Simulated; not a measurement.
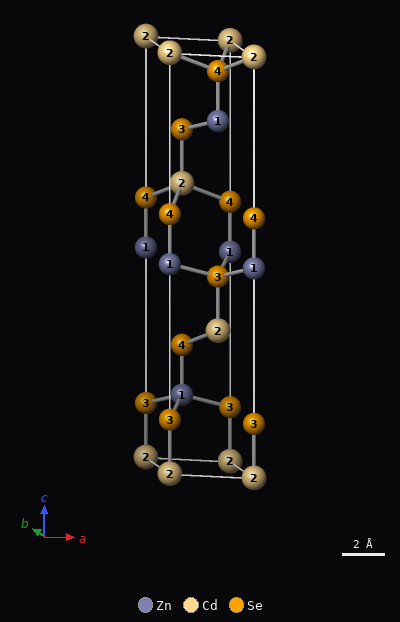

Figure 1. The input geometry (ball-and-stick view of the cell 3 times as large as that of the calculation, set on its symmetry axes, seen slightly off an axis; atoms are numbered from 1 in the order of the input). Near neighbours in the crystal (not all of them lie inside the picture): Zn has 4 Se at 2.44 to 2.51 Å; Cd has 4 Se at 2.61 to 2.64 Å; Se has 1 Cd at 2.64 Å and 3 Zn at 2.51 Å; Se has 3 Cd at 2.61 Å and 1 Zn at 2.44 Å.

Single-point calculation of ZnCdSe2

- system: ZnCdSe2 (4 atoms in the cell)
- method: DFT, PBE, plane waves, PAW, no spin polarisation

The structure derives from a Materials Project entry. The geometry comes from this level: r2SCAN. It belongs to a series of runs on one base structure; here: basis.ecutrho_ratio = 12. Figures and captions count atoms from 1; the log counts them from 0 in places.

The input
```yaml
crystal:
  lattice:
    - [2.0794353795, 1.2005625761, 6.8631730665]
    - [-2.0794353795, 1.2005625761, 6.8631730665]
    - [0.0, -2.4011251522, 6.8631730665]
  atoms:
    - { symbol: Zn, position: [0.4995938615, 0.4995938615, 0.4995938615] }
    - { symbol: Cd, position: [0.0018290933, 0.0018290933, 0.0018290933] }
    - { symbol: Se, position: [0.1302496753, 0.1302496753, 0.1302496753] }
    - { symbol: Se, position: [0.61832737, 0.61832737, 0.61832737] }
kpoints:
  mp_grid: { grid: [6, 6, 6] }
hamiltonian:
  xc: pbe
scf:
  occupations: { method: fixed }
  n_extra_bands: 5
  max_iter: 88
output:
  forces: true
  stress: true
  eigenvalues: true
basis:
  ecutrho_ratio: 12
```

Run as:
```bash
dft run input.yaml --threads 4 --pin off --max-ram 4608MiB --backend cpu --events-out ev --progress --plain --runs-dir out
```

Output
```
basis.fft_grid_basis auto: the FFT boxes are laid along the combinations [[1, 0, -1], [0, 1, -1], [0, 0, 1]] of the cell's own vectors, 4.159, 4.159 and 7.271 Å long. The dense box has 50×50×90 points. Along the cell's own vectors, as sized, it would have 90×90×90, 3.24 times as many. Of the 6 symmetry operations that the crystal satisfies within crystal.symmetry.tolerance (time reversal apart; of a slab, those that keep its plane) the dense box along the cell's own vectors carries 6, and the one as laid loses 4 of those. basis.fft_grid_basis: typed keeps the cell's own vectors: state it where this run's energies or levels are differenced outside the engine with another run's, or held beside a run that keeps those vectors.
scf.n_extra_bands = 5 over 32 filled bands (N_el = 64.0): the run solves 37 bands
Engine: dft, x86_64-unknown-linux-gnu
Pseudopotentials: kind: paw
Pseudopotential: Zn, paw, valence charge 12, recommended cutoff 420 eV (normal), Zn.paw
Pseudopotential: Cd, paw, valence charge 20, recommended cutoff 420 eV (normal), Cd.paw
Pseudopotential: Se, paw, valence charge 16, recommended cutoff 420 eV (normal), Se.paw
Functional definition: PBE
  parameter kappa = 0.804
  parameter beta = 0.06672455060314922
  exchange = pbe_x(kappa = kappa, mu = beta*pi^2/3)
  correlation = pbe_c(beta = beta)
Crystal: 4 atoms, lattice volume = 102.803 Å³
Basis set: ecut = 420 eV, 1961 PW (Γ), FFT grids on a1−a3, a2−a3, a3, exchange–correlation on 100×100×180 points (8 copies of the dense FFT grid, shifted against one another)
Bands: 37, of which v1, the nominal top of the filled ones, is band 32 counted from 1 (31 counted from 0)
Symmetry: 6 space group operations
Space group: R3m (ITA 160), of the structure as read, at distance tolerance 4.7e-5 Å
k-points: 32 of 216 (time reversal used)
Non-local potential: Zn, projectors of the file, l = 0: 2, l = 1: 2, l = 2: 3, l = 3: 1
Non-local potential: Cd, projectors of the file, l = 0: 3, l = 1: 2, l = 2: 2, l = 3: 1
Non-local potential: Se, projectors of the file, l = 0: 2, l = 1: 2, l = 2: 3, l = 3: 1
PAW form: soft (Blöchl's): semilocal exchange-correlation on the pseudo side does not see the compensation charge
PAW one-centre angular grid: Zn, 590 points (default); XC on 64 Gauss nodes
PAW one-centre angular grid: Cd, 590 points (default); XC on 64 Gauss nodes
PAW one-centre angular grid: Se, 590 points (default); XC on 64 Gauss nodes
Initial density: superposition of atomic densities (neutral atoms: chi_scale 0, normalization atom), corrected by the library's trained network
Initial wavefunctions: pseudopotential atomic-orbital guess
Functional: x = pbe(κ = 0.804, μ = 0.2195149727645171), c = pbe(β = 0.06672455060314922)
SCF iter   1: F=—  HF=-22514.211108 eV  |F-HF|=—  |Δ(HF+E_count)|=         —  Δρ=8.38e-4  dr2=1.35e-3  ethr=1.77e-3  ⟨swp⟩=5.0  Hψ=3758  notcnv=0  defer=95
preconditioner: auto → Resta (q_TF=auto, 2.521 Å⁻¹)  ε∞=5.1  [insulator: Δε(μ)=0.674 eV  Ē_g=10.838 eV  n_scr=28 (ndim 8)  ℏωp=22.0 eV  f_vac=0.165  ε∞_Penn≈5.1]
SCF iter   2: F=—  HF=-22514.212137 eV  |F-HF|=—  |Δ(HF+E_count)|=   1.03e-3  Δρ=4.93e-4  dr2=4.11e-4  ethr=2.11e-6  ⟨swp⟩=2.2  Hψ=2268  notcnv=0  defer=96
SCF iter   3: F=—  HF=-22514.212213 eV  |F-HF|=—  |Δ(HF+E_count)|=   7.58e-5  Δρ=3.53e-4  dr2=9.78e-5  ethr=6.42e-7  ⟨swp⟩=2.0  Hψ=1792  notcnv=0  defer=96
SCF iter   4: F=—  HF=-22514.212190 eV  |F-HF|=—  |Δ(HF+E_count)|=   2.32e-5  Δρ=1.18e-4  dr2=1.91e-5  ethr=1.53e-7  ⟨swp⟩=2.0  Hψ=1507  notcnv=0  defer=57
SCF iter   5: F=—  HF=-22514.212202 eV  |F-HF|=—  |Δ(HF+E_count)|=   1.21e-5  Δρ=5.71e-5  dr2=6.02e-6  ethr=2.98e-8  ⟨swp⟩=2.0  Hψ=1536  notcnv=0  defer=86
SCF iter   6: F=—  HF=-22514.212209 eV  |F-HF|=—  |Δ(HF+E_count)|=   7.22e-6  Δρ=2.11e-5  dr2=4.77e-7  ethr=9.41e-9  ⟨swp⟩=2.0  Hψ=1732  notcnv=0  defer=95
SCF iter   7: F=-22514.212210 eV  HF=-22514.212210 eV  |F-HF|=6.85e-8  |Δ(HF+E_count)|=   4.00e-7  Δρ=9.36e-6  dr2=7.41e-8  ethr=1.56e-10  ⟨swp⟩=9.7  Hψ=5904  notcnv=0
SCF 1 converged in 7 iterations: F = -22514.212210 eV  dr2 = 7.41e-8
  greatest PAW one-centre occupation: 1.000 electrons in one spin orbital (limit 2), on the Cd atom at site 1 (counted from 0), in its partial waves of l = 0
SCF converged after 7 iterations
Free energy (F): -22514.212210 eV
Harris-Foulkes:  -22514.212210 eV  (|F-HF|=6.85e-8)
Internal energy: -22514.212210 eV  (E = F + TS)
E sigma→0 (E₀):  -22514.212210 eV
Fermi energy:    7.112737 eV
--- Per-component energies (eV) ---
  E_band       = -1278.485932
  E_kinetic    = 873.459277
  E_local      = -10841.725080  (includes V_loc(G=0)·N_el)
  E_nonlocal   = -543.491751
  E_hartree    = 5101.644613
  E_xc         = -522.219794
  E_vxc        = -469.792978  (∫ρ·V_xc dr)
  E_paw        = -9734.525376  (= ΣΔE_a)
  E_vpaw       = -500.234824  (= ΣTr[D̂ρ^β])
  E_aug_tail   = 0.000009  (compensation charges beyond the density's cutoff)
  E_ewald      = -6847.354107
  E_smearing   = -0.000000  (= −TS)
  E_closure    = 0.000000  (closes the sum)
  Σ components = -22514.212210   (vs F -22514.212210, Δ=0.00e0)
--- Forces (eV/Å), atoms counted from 1 ---
  atom   1  Zn     0.00000000    -0.00000000    -0.03590931
  atom   2  Cd     0.00000000    -0.00000000     0.02278631
  atom   3  Se    -0.00000000     0.00000000    -0.01396749
  atom   4  Se     0.00000000     0.00000000     0.02710171
  max |Σ_I F_I| component: 1.12e-5 eV/Å
--- Stress (GPa, compression-positive) ---
        1.757345       0.000000       0.000000
        0.000000       1.757345      -0.000000
        0.000000       0.000000       1.759128
  P = ⅓ Tr σ = 1.7579 GPa (17.579 kbar)
--- Band table (eV; the first three rows and the last of 32) ---
  k-point 0: bands = ["-94.5684", "-55.6399", "-55.6399", "-55.6345", "-39.8374", "-39.8374", "-39.8313", "-39.8302", "-39.8302", "-39.5680", "-39.5597", "-39.5597", "-39.5421", "-39.5421", "-5.8222", "-5.2165", "-0.8258", "-0.8258", "-0.6371", "-0.5063", "-0.5063", "0.6152", "0.6152", "0.8367", "0.8722", "0.8722", "2.2638", "6.1669", "6.1669", "6.9237", "7.1127", "7.1127", "7.8017", "9.5823", "12.7937", "12.8139", "12.8139"]
  k-point 1: bands = ["-94.5684", "-55.6400", "-55.6399", "-55.6345", "-39.8374", "-39.8374", "-39.8313", "-39.8302", "-39.8302", "-39.5680", "-39.5597", "-39.5597", "-39.5421", "-39.5421", "-5.7010", "-5.1700", "-0.7901", "-0.7776", "-0.6133", "-0.5122", "-0.5017", "0.6276", "0.6436", "0.8288", "0.8721", "0.8811", "2.4726", "5.0283", "5.6332", "5.9332", "6.6969", "6.7721", "9.2390", "10.5574", "12.2745", "12.8550", "13.4044"]
  k-point 2: bands = ["-94.5684", "-55.6402", "-55.6400", "-55.6345", "-39.8374", "-39.8373", "-39.8312", "-39.8302", "-39.8302", "-39.5679", "-39.5597", "-39.5597", "-39.5422", "-39.5420", "-5.4188", "-5.0998", "-0.7309", "-0.6946", "-0.5514", "-0.4755", "-0.4648", "0.6736", "0.6962", "0.8240", "0.8794", "0.9317", "2.7075", "3.8425", "4.2755", "5.5336", "5.8776", "6.1800", "10.3185", "10.9962", "11.9012", "12.9784", "13.7916"]
  k-point 31: bands = ["-94.5684", "-55.6399", "-55.6399", "-55.6345", "-39.8374", "-39.8374", "-39.8313", "-39.8302", "-39.8302", "-39.5680", "-39.5597", "-39.5597", "-39.5421", "-39.5421", "-5.6685", "-5.3929", "-0.8243", "-0.8243", "-0.7395", "-0.5042", "-0.5042", "0.6100", "0.6100", "0.6448", "0.8700", "0.8700", "4.0390", "4.2370", "6.3533", "6.3533", "6.8597", "6.8597", "9.1333", "9.9230", "12.4205", "13.1164", "13.1164"]
```

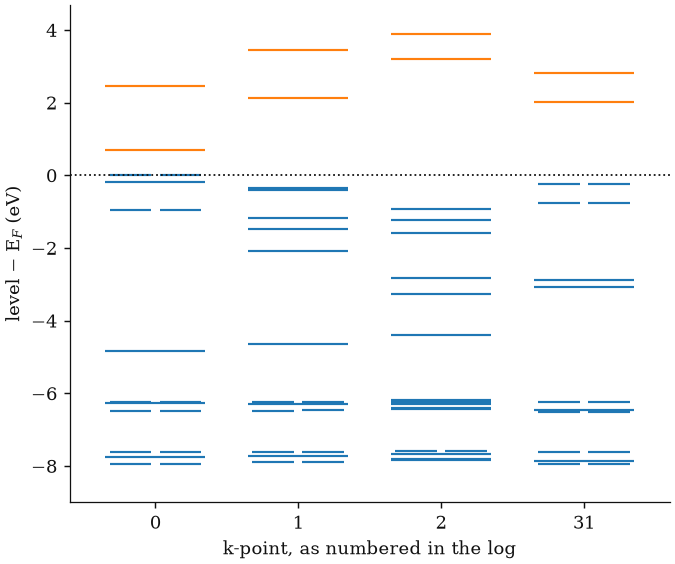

Figure 2. Kohn–Sham levels near the Fermi level (dotted) at the few k-points that the log prints; levels within 0.02 eV of each other stand side by side. Among these points the highest filled and lowest empty levels are 0.69 eV apart, which is the gap on the mesh.

Key numbers

| quantity | value |
| --- | --- |
| outcome | converged |
| space group (tolerance 0.01 Å) | R3m (160) |
| electrons treated | 64 |
| free energy | −22514.2122 eV |
| Fermi energy | 7.113 eV |
| gap on the k-point mesh | 0.69 eV |
| pressure | 1.76 GPa |
| largest force (length of the vector) | 0.036 eV/Å |
| hardware | 4 threads of Intel Xeon @ 2.50GHz (Skylake/Cascade Lake), 189 GiB of memory available, shared host |
| wall time | 7.2 s (CPU time 24 s) |
| peak memory | 0.63 GiB |

Remarks

Settings chosen away from the usual ones: basis.ecutrho_ratio = 12.
